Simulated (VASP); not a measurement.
BaGaGeH (space group P3m1, No. 156). Coordinates: an entry of the Crystallography Open Database, as set up for an electronic-structure calculation.

```
Ba Ge Ga H
1.0
     4.33440    0.00000    0.00000
    -2.16720    3.75370    0.00000
     0.00000    0.00000    5.18950
Ba Ge Ga H
1 1 1 1
Direct
  0.00000 0.00000 0.00000
  0.33333 0.66667 0.44370
  0.66667 0.33333 0.54320
  0.66667 0.33333 0.87300
```

Describe the stacking along c, with columns A (0, 0), B (1/3, 2/3), C (2/3, 1/3) of the hexagonal mesh.

Ba(A) – Ge(B) – Ga(C) – H(C) (four layers in 5.19 Å).

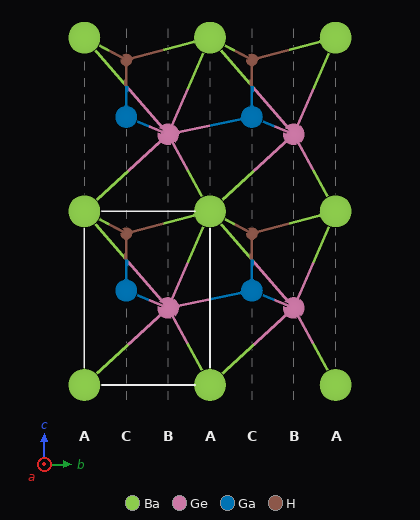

The picture looks along a close-packed row of the hexagonal mesh; c points upwards. The dashed lines mark the three columns A (0, 0), B (1/3, 2/3) and C (2/3, 1/3). The sequence starts with the first layer at or above the cell's origin.

Timing: the PBE single point behind this (4 atoms in its input) took 34 s of wall time on one MPI rank of AMD EPYC 9R45 (Zen 5). The command was `mpirun -np 1 vasp_std > vasp.out`. The host was shared with other jobs, which can slow a run.
